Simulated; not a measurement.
## A series of single points on TlF

System: TlF (Fmmm, 2 atoms in the cell).
Method: DFT LDA, scalar-relativistic, plane waves, PAW, no spin polarisation.

The 5 runs differ only in the geometry, by a strain of the cell at fixed fractional positions. Against run 3, the strain is εxx = η and εyy = η. The structure derives from an entry of the Crystallography Open Database.

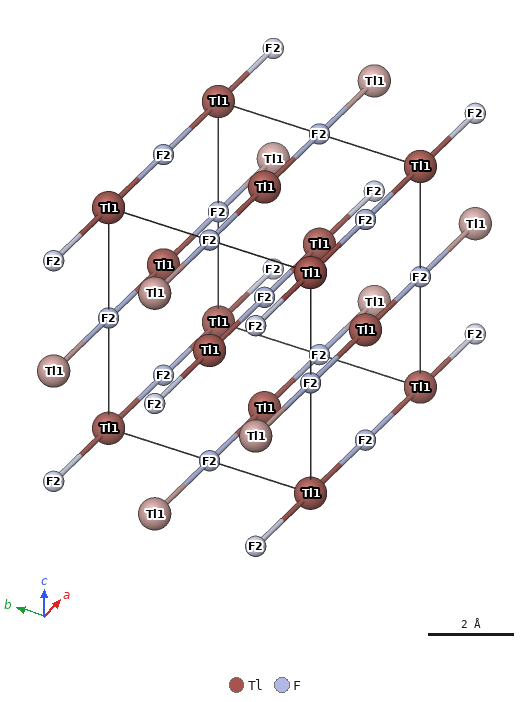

Figure 1. The structure of run 3 (ball-and-stick view of the cell 4 times as large as that of the calculation, set on its symmetry axes, seen at an oblique angle; neighbours outside the cell are drawn fainter; atoms are numbered from 1 in the order of the input). An atom can appear more than once, as a periodic image.

### Input of run 3
```yaml
crystal:
  lattice:
    - [0.0, 2.7475, 3.1312]
    - [2.59, 0.0, 3.1312]
    - [2.59, 2.7475, 0.0]
  atoms:
    - { symbol: Tl, position: [0.0, 0.0, 0.0] }
    - { symbol: F, position: [0.5, 0.5, 0.5] }
basis:
  ecutwfc: 420
kpoints:
  mp_grid: { grid: [8, 8, 8] }
hamiltonian:
  xc: lda
scf:
  occupations: { method: gaussian, width: 0.05 }
output:
  forces: true
  stress: true
  eigenvalues: true
```

Command:
```bash
dft run input.yaml --threads 1 --pin off --max-ram 2560MiB --backend cpu --events-out ev --progress --plain --runs-dir out
```

Run 4 differs from it as follows:
```diff
-    - [0.0, 2.7475, 3.1312]
-    - [2.59, 0.0, 3.1312]
-    - [2.59, 2.7475, 0.0]
+    - [0.0, 2.7887125, 3.1312]
+    - [2.62885, 0.0, 3.1312]
+    - [2.62885, 2.7887125, 0.0]
```

### Results, with one run withheld

| run | strain parameter η (%) | free energy per atom, from the lowest run given (meV) | pressure (GPa) | gap on the mesh (eV) |
| --- | --- | --- | --- | --- |
| 1 | −3.0000 | 7.68 | 0.90 | 1.58 |
| 2 | −1.5000 | 0.00 | −0.86 | 1.72 |
| 3 | 0.0000 | 1.28 | −2.29 | 1.85 |
| 4 | 1.5000 | ? | ? | ? |
| 5 | 3.0000 | 24.66 | −4.36 | 2.08 |

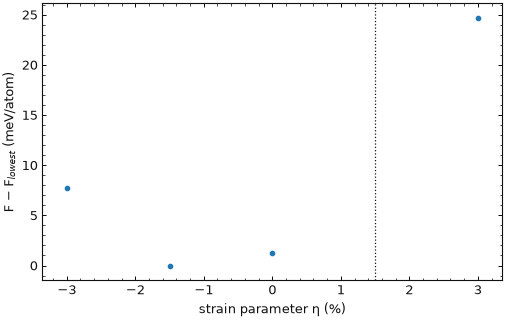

Figure 2. Free energy per atom of the runs given; the dotted line marks run 4.

Estimate the energy of run 4 from the others.

A quadratic polynomial in the coordinate, fitted to the 4 runs given, misses them by at most 0.44 meV per atom. With x = η + 0.3750, it reads F = 0.11139 + 1.6029 x + 1.6851 x² (meV per atom). At run 4 it gives 9.04 meV per atom, and the run itself gives 9.94. The fit has its minimum at η = −0.8506 %. The fit misses that run by 0.90 meV per atom. The gap on the mesh goes, without turning, from 1.58 eV in run 1 to 2.08 eV in run 5; run 4 has 1.97 eV. These are gaps of this functional on this mesh, which can miss the band edges; they aren't the measured gap.

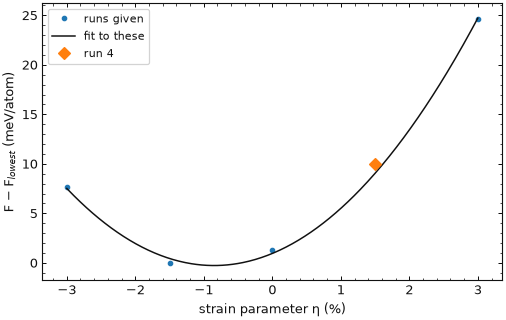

Figure 3. The fit and the withheld run.

### Output, shortened to warnings, some set-up lines, iterations and results (run 4)
```
Basis set: ecut = 420 eV, 895 PW (Γ)
Symmetry: 8 space group operations
k-points: 95 of 512
Initial density: superposition of atomic densities (neutral atoms: chi_scale 0, normalization atom), corrected by the library's trained network
[...]
SCF iter   1: F=—  HF=-11940.597157 eV  |F-HF|=—  |Δ(HF+E_count)|=         —  Δρ=1.67e-2  dr2=1.04e-1  ethr=1.77e-3  ⟨swp⟩=6.0  Hψ=7289  notcnv=0
SCF iter   2: F=—  HF=-11940.589509 eV  |F-HF|=—  |Δ(HF+E_count)|=   7.65e-3  Δρ=1.60e-2  dr2=7.72e-2  ethr=5.22e-4  ⟨swp⟩=2.0  Hψ=3405  notcnv=0
SCF iter   3: F=—  HF=-11940.570047 eV  |F-HF|=—  |Δ(HF+E_count)|=   1.95e-2  Δρ=1.25e-3  dr2=3.91e-4  ethr=3.86e-4  ⟨swp⟩=2.0  Hψ=2568  notcnv=0
SCF iter   4: F=—  HF=-11940.569882 eV  |F-HF|=—  |Δ(HF+E_count)|=   1.65e-4  Δρ=4.01e-4  dr2=2.80e-5  ethr=1.95e-6  ⟨swp⟩=2.1  Hψ=2765  notcnv=0
SCF iter   5: F=—  HF=-11940.569870 eV  |F-HF|=—  |Δ(HF+E_count)|=   1.21e-5  Δρ=3.34e-5  dr2=7.88e-7  ethr=1.40e-7  ⟨swp⟩=2.5  Hψ=2308  notcnv=0
SCF iter   6: F=-11940.569870 eV  HF=-11940.569870 eV  |F-HF|=4.22e-9  |Δ(HF+E_count)|=   2.42e-7  Δρ=8.65e-6  dr2=1.84e-8  ethr=5.00e-10  ⟨swp⟩=5.0  Hψ=5982  notcnv=0
SCF 1 converged in 6 iterations: F = -11940.569870 eV  dr2 = 1.84e-8
SCF converged after 6 iterations
Free energy (F): -11940.569870 eV
Harris-Foulkes:  -11940.569870 eV  (|F-HF|=4.22e-9)
Internal energy: -11940.569870 eV  (E = F + TS)
E sigma→0 (E₀):  -11940.569870 eV
Fermi energy:    5.425979 eV
--- Per-component energies (eV) ---
  E_band       = -66.748324
  E_kinetic    = 535.027494
  E_local      = -1596.437567  (includes V_loc(G=0)·N_el)
  E_nonlocal   = 397.822921
  E_hartree    = 589.099892
  E_xc         = -306.398445
  E_vxc        = -243.119913  (∫ρ·V_xc dr)
  E_paw        = -10053.180282  (= ΣΔE_a)
  E_vpaw       = -338.243500  (= ΣTr[D̂ρ^β])
  E_aug_tail   = 0.002036  (compensation charges beyond the density's cutoff)
  E_ewald      = -1506.477608
  E_core_change = -0.028309  (= ΣΔE_core)
  E_smearing   = -0.000000  (= −TS)
  E_closure    = 0.000000  (closes the sum)
  Σ components = -11940.569870   (vs F -11940.569870, Δ=0.00e0)
--- Forces (eV/Å), atoms counted from 1 ---
  atom   1  Tl     0.00000000     0.00000000    -0.00000000
  atom   2  F      0.00000000     0.00000000    -0.00000000
  max |Σ_I F_I| component: 3.79e-29 eV/Å
--- Stress (GPa, compression-positive) ---
       -1.701131      -0.000000       0.000000
       -0.000000      -3.911748       0.000000
        0.000000       0.000000      -4.704177
  P = ⅓ Tr σ = -3.4390 GPa (-34.390 kbar)
```

Notes: Spin–orbit coupling is left out, which matters for Tl.

Run times: 5 timed runs behind this (LDA single point; inputs of 2 atoms) took 3 to 3.2 s of wall time each (median 3.1 s), on one thread of Arm Neoverse V1. The hosts were shared, so the times are rough. The program was a development build.
